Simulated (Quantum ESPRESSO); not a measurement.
**Electronic-structure run, with input and output: InAs (part 2 of 2)**

InAs (2 atoms in the cell); Kohn-Sham DFT of a periodic cell, PBE, GBRV 1.5 PBE, no spin polarisation (Quantum ESPRESSO 7.5); cutoff 612.26 eV, 8×8×8 k-mesh, fermi-dirac of 0.05 eV. The structure derives from an entry of the Crystallography Open Database.

Geometry of the input (Å; fractional positions):
```
0.0000  3.0180  3.0180
3.0180  0.0000  3.0180
3.0180  3.0180  0.0000
In 0.0000  0.0000  0.0000
As 0.7500  0.7500  0.7500
```

Output, continued
```
     total energy              =    -173.78239244 Ry
     estimated scf accuracy    <       0.00000002 Ry

     iteration #  9     ecut=    45.00 Ry     beta= 0.50
     Davidson diagonalization with overlap
     ethr =  1.16E-10,  avg # of iterations =  2.0

     total energy              =    -173.78239244 Ry
     estimated scf accuracy    <          4.2E-10 Ry

     iteration # 10     ecut=    45.00 Ry     beta= 0.50
     Davidson diagonalization with overlap
     ethr =  2.34E-12,  avg # of iterations =  4.3

     End of self-consistent calculation

          k = 0.0000 0.0000 0.0000 (  1917 PWs)   bands (ev):

    -7.6993  -7.6993  -7.6993  -7.5722  -7.5722  -5.2019   6.5261   6.7102
     6.7102   6.7102  10.6115  10.6115  10.6115  14.2551  16.4582

          k = 0.0884 0.0884-0.0884 (  1889 PWs)   bands (ev):

    -7.7196  -7.6931  -7.6931  -7.5719  -7.5719  -5.0385   4.8241   6.5149
     6.5149   7.8173  10.7709  10.8953  10.8953  15.0870  15.5590

          k = 0.1768 0.1768-0.1768 (  1898 PWs)   bands (ev):

    -7.7657  -7.6803  -7.6803  -7.5705  -7.5705  -4.5907   2.9971   6.1307
     6.1307   7.9576  11.3344  11.3344  11.8777  15.0976  15.3119

          k = 0.2652 0.2652-0.2652 (  1889 PWs)   bands (ev):

    -7.8078  -7.6703  -7.6703  -7.5658  -7.5658  -4.0175   1.5246   5.8214
     5.8214   7.7584  11.4280  11.4280  13.2486  14.9815  16.2630

          k =-0.3536-0.3536 0.3536 (  1892 PWs)   bands (ev):

    -7.8242  -7.6671  -7.6671  -7.5631  -7.5631  -3.7110   0.9080   5.7077
     5.7077   7.6684  11.3926  11.3926  13.5745  15.7702  17.5127

          k = 0.1768 0.0000 0.0000 (  1900 PWs)   bands (ev):

    -7.7325  -7.6874  -7.6874  -7.5766  -7.5684  -4.9845   4.7553   6.1729
     6.1729   8.4464   9.9301  11.3813  11.3813  14.3808  15.4820

          k = 0.2652 0.0884-0.0884 (  1906 PWs)   bands (ev):

    -7.7697  -7.6765  -7.6739  -7.5799  -7.5650  -4.6312   3.4038   5.7277
     5.7441   8.9052  10.0301  11.9544  12.0049  14.1110  16.3471

          k = 0.3536 0.1768-0.1768 (  1887 PWs)   bands (ev):

    -7.8079  -7.6675  -7.6625  -7.5776  -7.5615  -4.0871   1.9383   5.2056
     5.4722   8.7563  10.7818  12.1501  12.4028  15.1349  16.2120

          k =-0.2652-0.4419 0.4419 (  1894 PWs)   bands (ev):

    -7.8290  -7.6636  -7.6588  -7.5706  -7.5618  -3.6497   1.0404   4.8263
     5.4504   8.6179  10.9848  11.9391  13.5914  15.5650  16.9578

          k =-0.1768-0.3536 0.3536 (  1899 PWs)   bands (ev):

    -7.8229  -7.6641  -7.6621  -7.5680  -7.5659  -3.7560   1.2447   4.7122
     5.6798   8.6338  11.1729  11.7256  13.4432  15.7553  15.8958

          k =-0.0884-0.2652 0.2652 (  1900 PWs)   bands (ev):

    -7.7917  -7.6727  -7.6693  -7.5746  -7.5663  -4.2798   2.3925   4.9341
     6.0820   8.7465  11.3131  11.4629  12.1284  14.7054  15.8217

          k = 0.0000-0.1768 0.1768 (  1907 PWs)   bands (ev):

    -7.7499  -7.6865  -7.6807  -7.5753  -7.5687  -4.7798   3.8168   5.5947
     6.4629   8.5311  10.6827  11.0191  11.7697  14.6664  15.4234

          k = 0.3536 0.0000 0.0000 (  1924 PWs)   bands (ev):

    -7.8024  -7.6586  -7.6586  -7.5899  -7.5600  -4.3893   3.0061   5.2663
     5.2663   8.9688   9.4951  12.9851  12.9851  13.4520  17.1059

          k = 0.4419 0.0884-0.0884 (  1900 PWs)   bands (ev):

    -7.8331  -7.6477  -7.6446  -7.5934  -7.5563  -3.9345   2.0339   4.6497
     4.9619   8.9733   9.7886  12.6993  13.5008  15.0976  17.5723

          k =-0.1768-0.5303 0.5303 (  1891 PWs)   bands (ev):

    -7.8477  -7.6484  -7.6394  -7.5874  -7.5576  -3.4797   1.2257   3.9478
     4.9362   8.9888  10.9422  12.6311  13.2965  15.9197  17.7872

          k =-0.0884-0.4419 0.4419 (  1886 PWs)   bands (ev):

    -7.8425  -7.6539  -7.6435  -7.5772  -7.5658  -3.4095   1.1255   3.5926
     5.1954   9.1404  11.5320  12.8407  13.3573  14.8580  15.9822

          k = 0.0000-0.3536 0.3536 (  1883 PWs)   bands (ev):

    -7.8212  -7.6603  -7.6564  -7.5735  -7.5689  -3.7990   1.7160   3.8561
     5.6527   9.3154  11.7071  12.0660  12.1903  14.8218  16.5214

          k = 0.5303 0.0000 0.0000 (  1896 PWs)   bands (ev):

    -7.8618  -7.6282  -7.6282  -7.6047  -7.5511  -3.6069   1.5226   4.5983
     4.5983   8.4004   9.1060  14.7214  14.8040  14.8040  17.8001

          k =-0.0884-0.6187 0.6187 (  1888 PWs)   bands (ev):

    -7.8728  -7.6270  -7.6218  -7.6030  -7.5514  -3.2673   1.0341   4.0253
     4.5157   8.5747   9.4549  14.3627  14.9755  16.0768  18.1146

          k = 0.0000-0.5303 0.5303 (  1890 PWs)   bands (ev):

    -7.8631  -7.6394  -7.6272  -7.5923  -7.5584  -3.1777   0.9732   3.4062
     4.7381   8.8187  10.9875  14.0410  14.1400  14.5252  16.7386

          k =-0.7071 0.0000 0.0000 (  1868 PWs)   bands (ev):

    -7.8842  -7.6151  -7.6151  -7.6109  -7.5476  -3.1614   0.8379   4.3600
     4.3600   8.2479   8.7710  15.9080  16.0252  16.0252  18.2366

          k = 0.3536 0.1768 0.0000 (  1895 PWs)   bands (ev):

    -7.8039  -7.6645  -7.6597  -7.5837  -7.5616  -4.2243   2.5117   4.6897
     5.5995   9.5374   9.9870  11.8551  12.7407  14.4902  16.9004

          k =-0.2652-0.4419 0.6187 (  1895 PWs)   bands (ev):

    -7.8307  -7.6590  -7.6484  -7.5811  -7.5616  -3.7098   1.5213   4.1089
     5.2223   9.5646  10.7269  11.8781  13.2658  15.3039  17.0774

          k =-0.1768-0.3536 0.5303 (  1894 PWs)   bands (ev):

    -7.8408  -7.6581  -7.6443  -7.5765  -7.5638  -3.4411   1.0528   3.9497
     5.0446   9.5213  10.7657  12.5117  13.8080  14.8149  17.1610

          k =-0.1768-0.5303 0.7071 (  1876 PWs)   bands (ev):

    -7.8537  -7.6417  -7.6315  -7.5951  -7.5552  -3.5169   1.4083   4.1032
     4.5797   9.3856   9.7921  12.5632  14.7696  15.4172  17.9969

          k =-0.0884-0.4419 0.6187 (  1884 PWs)   bands (ev):

    -7.8578  -7.6466  -7.6275  -7.5887  -7.5602  -3.2237   1.0424   3.5797
     4.4277   9.6598  10.9929  12.2923  14.0321  15.3576  17.7998

          k = 0.0000-0.3536 0.5303 (  1883 PWs)   bands (ev):

    -7.8483  -7.6533  -7.6335  -7.5823  -7.5647  -3.3237   1.1626   3.4619
     4.7282   9.9161  11.4135  11.7985  14.1207  14.6653  16.5288

          k =-0.7071 0.1768 0.0000 (  1888 PWs)   bands (ev):

    -7.8730  -7.6310  -7.6208  -7.5990  -7.5537  -3.1350   0.9049   4.0259
     4.0559   9.1827   9.6231  14.0749  14.3928  16.4643  18.3907

          k =-0.7071 0.3536 0.0000 (  1888 PWs)   bands (ev):

    -7.8602  -7.6482  -7.6229  -7.5874  -7.5626  -3.1082   0.9797   3.7309
     3.8066  10.9327  11.0059  11.7233  12.7963  16.5891  18.4705

     the Fermi energy is     6.7579 ev

!    total energy              =    -173.78239244 Ry
     estimated scf accuracy    <          5.3E-11 Ry
     smearing contrib. (-TS)   =      -0.00003988 Ry
     internal energy E=F+TS    =    -173.78235257 Ry

     The total energy is F=E-TS. E is the sum of the following terms:
     one-electron contribution =     -58.68054981 Ry
     hartree contribution      =      41.43584351 Ry
     xc contribution           =     -69.41847977 Ry
     ewald contribution        =     -87.11916650 Ry

     convergence has been achieved in  10 iterations

     Forces acting on atoms (cartesian axes, Ry/au):

     atom    1 type  1   force =     0.00000000    0.00000000    0.00000000
     atom    2 type  2   force =     0.00000000   -0.00000000   -0.00000000

     Total force =     0.000000     Total SCF correction =     0.000000

     Computing stress (Cartesian axis) and pressure

          total   stress  (Ry/bohr**3)                   (kbar)     P=       39.28
   0.00026703  -0.00000000  -0.00000000           39.28       -0.00       -0.00
  -0.00000000   0.00026703  -0.00000000           -0.00       39.28       -0.00
  -0.00000000  -0.00000000   0.00026703           -0.00       -0.00       39.28

=------------------------------------------------------------------------------=
   JOB DONE.
=------------------------------------------------------------------------------=
```

File pp_density.out
```
This program is part of the open-source Quantum ESPRESSO suite
     for quantum simulation of materials; please cite
         "P. Giannozzi et al., J. Phys.:Condens. Matter 21 395502 (2009);
         "P. Giannozzi et al., J. Phys.:Condens. Matter 29 465901 (2017);
         "P. Giannozzi et al., J. Chem. Phys. 152 154105 (2020);
          URL
     in publications or presentations arising from this work. More details at

     ./tmp/pwscf.save/

     IMPORTANT: XC functional enforced from input :
     Exchange-correlation= PBE
                           (   1   4   3   4   0   0   0)
     Any further DFT definition will be discarded
     Please, verify this is what you really want

     G-vector sticks info
     --------------------
     sticks:   dense  smooth     PW     G-vecs:    dense   smooth      PW
     Sum        1627     805    253                42735    15089    2637

     Using Slab Decomposition

     Calling punch_plot, plot_num =   0
     Writing data to file  density.dat
     Reading data from file  density.dat

     Writing data to be plotted to file density.cube
     Plot Type: 3D                     Output format: Gaussian cube

=------------------------------------------------------------------------------=
   JOB DONE.
=------------------------------------------------------------------------------=
```

File pp_potential.out
```
This program is part of the open-source Quantum ESPRESSO suite
     for quantum simulation of materials; please cite
         "P. Giannozzi et al., J. Phys.:Condens. Matter 21 395502 (2009);
         "P. Giannozzi et al., J. Phys.:Condens. Matter 29 465901 (2017);
         "P. Giannozzi et al., J. Chem. Phys. 152 154105 (2020);
          URL
     in publications or presentations arising from this work. More details at

     ./tmp/pwscf.save/

     IMPORTANT: XC functional enforced from input :
     Exchange-correlation= PBE
                           (   1   4   3   4   0   0   0)
     Any further DFT definition will be discarded
     Please, verify this is what you really want

     G-vector sticks info
     --------------------
     sticks:   dense  smooth     PW     G-vecs:    dense   smooth      PW
     Sum        1627     805    253                42735    15089    2637

     Using Slab Decomposition

     Calling punch_plot, plot_num =  11
     Writing data to file  potential.dat
     Reading data from file  potential.dat

     Writing data to be plotted to file potential.cube
     Plot Type: 3D                     Output format: Gaussian cube

=------------------------------------------------------------------------------=
   JOB DONE.
=------------------------------------------------------------------------------=
```

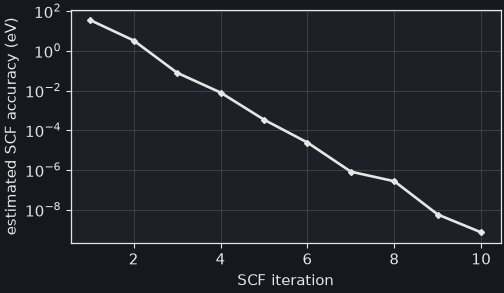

Fig. 1: Convergence of the self-consistent field: estimated SCF accuracy against the iteration. The field takes 10 iterations in all.

Key numbers

```csv
quantity,value
outcome,converged
space group (tolerance 0.01 Å),F-43m (216)
electrons treated,18
free energy,−2364.4299 eV
Fermi energy of the self-consistent step,6.758 eV
gap on the k-point mesh,none (metallic)
pressure,3.93 GPa
largest force (length of the vector),under 0.001 eV/Å
wall time,23 s
peak memory,0.2 GiB
```

Hardware: one thread of AMD EPYC 9B45 (Zen 5). The host was shared with other jobs.
